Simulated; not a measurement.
System: MgO₂, space group R-3m (No. 166).

Input of the run:
```
crystal:
  lattice:
    - [1.604761016, 0.9265092046, 3.4939788749]
    - [-1.604761016, 0.9265092046, 3.4939788749]
    - [0.0, -1.8530184092, 3.4939788749]
  atoms:
    - { symbol: Mg, position: [0.0, 0.0, 0.0] }
    - { symbol: O, position: [0.571214, 0.571214, 0.571214] }
    - { symbol: O, position: [0.428786, 0.428786, 0.428786] }
hamiltonian:
  xc: pbesol
  pseudopotentials: { kind: paw }
kpoints:
  mp_grid: { grid: [8, 8, 8] }
scf:
  occupations: { method: fixed }
output:
  forces: true
  stress: true
elastic:
  mode: relaxed_ion
  stencil: two_point
```

Run as:
```bash
dft run input.yaml --threads 2 --pin off --max-ram 5632MiB --backend cpu --events-out ev --progress --plain --runs-dir out
```

How it was computed, with an electronic-structure code: plane-wave DFT, no spin polarisation; elastic constants in Voigt order on the axes of the given cell. Level: PBEsol.

```json
{"setting": "k mesh", "value": "8×8×8"}
{"setting": "occupations", "value": "fixed"}
{"setting": "potentials", "value": "built-in PAW"}
{"setting": "wave cutoff", "value": "420 eV"}
{"setting": "density cutoff", "value": "1680 eV"}
{"setting": "program settings", "value": "xc grid level 2, xc grid task forces"}
```

What does the calculation give for the sound velocities against the direction of travel in the xy plane, from the elastic constants and the density?

Along x the longitudinal wave runs at 7.68 km/s and the transverse ones at 4.52 and 3.93 km/s; along y the longitudinal wave runs at 7.69 km/s and the transverse ones at 4.30 and 4.15 km/s; along z the longitudinal wave runs at 10.64 km/s and the transverse ones at 4.32 and 4.32 km/s; along x + y they run at 7.69, 4.44 and 4.01 km/s (density 3 g/cm³). Over all directions E runs from 123 to 321 GPa, a ratio of 2.6, a strong anisotropy. E is 142 GPa along x, 142 GPa along y and 321 GPa along z, and 149 GPa along the body diagonal x + y + z. The Hill averages are K = 112 GPa and G = 64 GPa; K/G = 1.77.

Stiffness matrix C (GPa), Voigt order:
```
       xx     yy     zz    yz    xz    xy
xx  177.0   73.8   48.2   7.1   0.0   0.0
yy   73.8  177.0   48.2  -7.1   0.0   0.0
zz   48.2   48.2  339.8   0.0   0.0   0.0
yz    7.1   -7.1    0.0  56.0   0.0   0.0
xz    0.0    0.0    0.0   0.0  56.0   7.1
xy    0.0    0.0    0.0   0.0   7.1  51.6
```

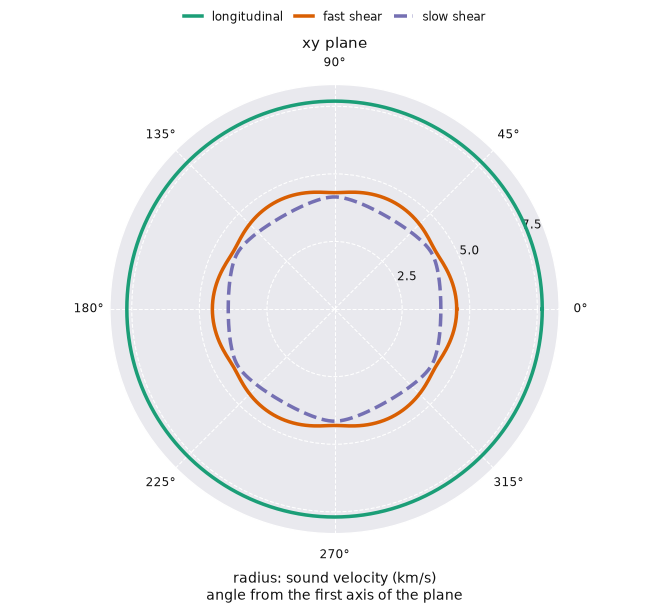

Note: cell stressed by over 3 GPa.

The PBEsol elastic-constant run behind this (3 atoms in its input) took 33 s of wall time on 2 threads of AMD EPYC 7R43 (Zen 3), with a peak memory of 0.42 GiB. The host was shared with other jobs. The program was a development build.
